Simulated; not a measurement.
**Ni₃Si: a failed or faulty run and its cure**

System: Ni₃Si (Pm-3m, 4 atoms in the cell).
Method of the first run: DFT, LDA, plane waves, PAW.

The structure derives from an entry of the Crystallography Open Database. Text and figures count atoms from 1; the logs count them from 0 in places.

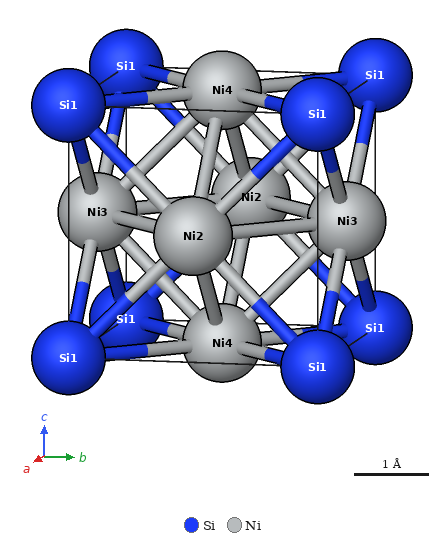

Figure 1. The input geometry (ball-and-stick view of the cell of the calculation, seen slightly off an axis; atoms are numbered from 1 in the order of the input). Near neighbours in the crystal (not all of them lie inside the picture): Si has 12 Ni at 2.45 Å; Ni has 8 Ni at 2.45 Å and 4 Si at 2.45 Å.

**Input file, the first run**
```yaml
crystal:
  lattice:
    - [3.4696939971, 0.0, 0.0]
    - [0.0, 3.4696939971, 0.0]
    - [0.0, 0.0, 3.4696939971]
  atoms:
    - { symbol: Xx, position: [0.0, 0.0, 0.0] }
    - { symbol: Ni, position: [0.0, 0.5, 0.5], spin: 1.5 }
    - { symbol: Ni, position: [0.5, 0.0, 0.5], spin: 1.5 }
    - { symbol: Ni, position: [0.5, 0.5, 0.0], spin: 1.5 }
magnetization:
  spin_polarized: true
kpoints:
  mp_grid: { grid: [9, 9, 9] }
scf:
  occupations: { method: fermi_dirac, width: 0.05 }
  max_iter: 100
hamiltonian:
  xc: lda
  pseudopotentials: { kind: paw }
output:
  forces: true
  stress: true
  efg: { contact_densities: true }
relax:
  f_tol: 0.005
  max_steps: 80
  cell: {}
```

Launched with:
```bash
dft run input.yaml --threads 1 --pin off --max-ram 6144MiB --backend cpu --events-out ev --progress --plain --runs-dir out
```

Hardware: 1 thread of Arm Neoverse V2, 24 GiB of memory available, shared host.

**Output (the first run)**
```
Error: YAML parse error: error: line 7 column 17: `Xx` is not an element symbol (H … Og, case-exact)
 --> <input>:7:17
  |
5 |     - [0.0, 0.0, 3.4696939971]
6 |   atoms:
7 |     - { symbol: Xx, position: [0.0, 0.0, 0.0] }
  |                 ^ `Xx` is not an element symbol (H … Og, case-exact)
8 |     - { symbol: Ni, position: [0.0, 0.5, 0.5], spin: 1.5 }
9 |     - { symbol: Ni, position: [0.5, 0.0, 0.5], spin: 1.5 }
  |
```

> What should be changed in this input?

The input was spoiled on purpose: an unknown element (`crystal.atoms[0].symbol`). The program refused the input: “YAML parse error: error: line 7 column 17: `Xx` is not an element symbol (H … Og, case-exact) --> <input>:7:17 | 5 | - [0.0, 0.0, 3.4696939971] 6 | atoms: 7 | - { symbol: Xx, position: [0.0, 0.0, 0.0] } | ^ `Xx` is not an element symbol (H … Og, case-exact) 8 | - { symbol: Ni, position: [0.0, 0.5, 0.5], spin: 1.5 } 9 …”

A run of the same system that converges differs from this input as follows (lines with − go, lines with + come):
```diff
-    - { symbol: Xx, position: [0.0, 0.0, 0.0] }
+    - { symbol: Si, position: [0.0, 0.0, 0.0] }
-  max_iter: 100
```

**Output, shortened to warnings, some set-up lines, iterations and results (the second run)**
```
WARN: the starting moments were not kept: the SCF closed with an absolute magnetisation of 1.6e-7 μB, where they sum to 4.5 μB in size (3 sites). That is at most 0.1 of that sum. Measured as dr2_m measures the in/out step, that magnetisation stands 6.5e-15 eV from none, at or under the dr2_threshold of 1.0e-7 eV: it is no larger than a step whose dr2_m would equal this threshold. The system may …
Basis set: ecut = 420 eV, 799 PW (Γ)
Symmetry: 48 space group operations
k-points: 35 of 729
Initial density: superposition of atomic densities (chi_scale 0.1, normalization cell)
[...]
SCF iter   1: F=—  HF=-17926.521122 eV  |F-HF|=—  |Δ(HF+E_count)|=         —  Δρ=1.01e-1 (↑1.01e-1 ↓3.95e-2)  dr2=3.36e0  dr2_m=9.14e-1  M=2.716 μB ∫|m|=3.131 μB  β_m=0.30  …
SCF iter   2: F=—  HF=-17925.759243 eV  |F-HF|=—  |Δ(HF+E_count)|=   7.62e-1  Δρ=6.66e-2 (↑4.69e-2 ↓6.66e-2)  dr2=3.16e-1  dr2_m=1.15e0  M=2.224 μB ∫|m|=2.680 μB  β_m=0.37  …
SCF iter   3: F=—  HF=-17927.644971 eV  |F-HF|=—  |Δ(HF+E_count)|=    1.89e0  Δρ=6.65e-2 (↑3.97e-2 ↓6.65e-2)  dr2=4.45e-1  dr2_m=1.03e0  M=1.890 μB ∫|m|=2.351 μB  β_m=0.21  …
SCF iter   4: F=—  HF=-17928.933236 eV  |F-HF|=—  |Δ(HF+E_count)|=    1.29e0  Δρ=5.42e-2 (↑3.95e-2 ↓5.42e-2)  dr2=2.55e-1  dr2_m=8.14e-1  M=1.581 μB ∫|m|=2.040 μB  β_m=0.12  …
SCF iter   5: F=—  HF=-17929.860024 eV  |F-HF|=—  |Δ(HF+E_count)|=         —  Δρ=1.34e-1 (↑1.34e-1 ↓7.07e-2)  dr2=1.17e0  dr2_m=3.97e0  M=0.184 μB ∫|m|=0.334 μB  β_m=1.00  …
[... 50 lines ...]
SCF iter   8: F=—  HF=-17930.985458 eV  |F-HF|=—  |Δ(HF+E_count)|=   4.02e-9  Δρ=2.20e-7 (↑2.20e-7 ↓2.10e-7)  dr2=5.40e-11  dr2_m=1.06e-14  M=0.000 μB ∫|m|=0.000 μB  β_m=0.90 …
SCF iter   9: F=—  HF=-17930.985458 eV  |F-HF|=—  |Δ(HF+E_count)|=  4.00e-11  Δρ=8.91e-8 (↑8.56e-8 ↓8.91e-8)  dr2=9.17e-12  dr2_m=1.26e-15  M=0.000 μB ∫|m|=0.000 μB  β_m=0.90 …
SCF iter  10: F=-17930.985458 eV  HF=-17930.985458 eV  |F-HF|=0.00e0  |Δ(HF+E_count)|=  1.09e-11  Δρ=1.04e-7 (↑1.03e-7 ↓1.04e-7)  dr2=1.27e-11  dr2_m=4.23e-17  M=0.000 μB …
SCF 5 converged in 10 iterations: F = -17930.985458 eV  dr2 = 1.27e-11
relax step   5: F+E_penalty+E_count = -17930.98545837 eV  Δ(F+E_penalty+E_count) = +8.499e-4 eV  max|allowed force component| = 1.735e-29 eV/Å  Δτ_max = 0.0000 Å  P = -0.029 …
basis re-selected at this cell: Δ(F+E_penalty+E_count) = +8.499e-4 eV, ΔP = -0.016 GPa vs the last step (what re-selecting the basis moved, of the pressure what is left beyond the Pulay correction that the steps carried, after the strain that the cell walked since its last selection, with what the …
SCF converged after 10 iterations
Magnetization: 0.0000 μB (29.0000 up, 29.0000 down)
Absolute magnetization: 0.0000 μB (∫|ρ↑−ρ↓|, with the PAW one-centre terms)
Spin contamination: 0.0000 ħ² per cell (⟨S²⟩ above its minimum at these occupations)
Per-site moments (μB) at R_I (Å): [(-5.120031243876348e-10, 0.9999512671034215), (2.333023026339482e-9, 0.9999512671034215), (2.333023537332528e-9, 0.9999512671034215), (2.333022726437051e-9, 0.9999512671034215)]
Free energy (F): -17930.985458 eV
Harris-Foulkes:  -17930.985458 eV  (|F-HF|=0.00e0)
Internal energy: -17930.970323 eV  (E = F + TS)
E sigma→0 (E₀):  -17930.977891 eV
Entropy (-TS):   -0.015135 eV (-3.784 meV/atom)
Fermi energy:    18.632078 eV
--- Per-component energies (eV) ---
  E_band       = -779.000034
  E_kinetic    = 904.606402
  E_local      = -11325.866614  (includes V_loc(G=0)·N_el)
  E_nonlocal   = 1941.007677
  E_hartree    = 4833.177635
  E_xc         = -315.296218
  E_vxc        = -384.526592  (∫ρ·V_xc dr)
  E_paw        = -5175.952203  (= ΣΔE_a)
  E_vpaw       = -1580.576922  (= ΣTr[D̂ρ^β])
  E_aug_tail   = 0.001239  (compensation charges beyond the density's cutoff)
  E_ewald      = -8794.034933
  E_core_change = 1.386692  (= ΣΔE_core)
  E_smearing   = -0.015135  (= −TS)
  E_closure    = -0.000000  (closes the sum)
  Σ components = -17930.985458   (vs F -17930.985458, Δ=0.00e0)
--- Forces (eV/Å), atoms counted from 1 ---
  atom   1  Si    -0.00000000    -0.00000000     0.00000000
  atom   2  Ni     0.00000000     0.00000000     0.00000000
  atom   3  Ni    -0.00000000     0.00000000    -0.00000000
  atom   4  Ni    -0.00000000    -0.00000000    -0.00000000
  max |Σ_I F_I| component: 1.47e-29 eV/Å
--- Stress (GPa, compression-positive) ---
       -0.028719       0.000000       0.000000
        0.000000      -0.028719       0.000000
        0.000000       0.000000      -0.028719
  P = ⅓ Tr σ = -0.0287 GPa (-0.287 kbar)
--- PAW observables at the nuclei: V_zz in 10²¹ V/m², potentials from the cell's mean, atoms counted from 1 ---
[...]
```

**The two runs side by side**

```csv
quantity,the first run,the second run
outcome,refused,converged
free energy per atom (eV),–,−4482.7464
net moment of the cell (μB),–,0.00
absolute moment of the cell (μB),–,0.00
pressure (GPa),–,−0.03
volume per atom (Å³),–,10.07
largest force (eV/Å),–,0.000
SCF iterations,–,50
irreducible k-points,–,35
```

Notes on the second run: Warnings of the run: starting moments were lost or changed.
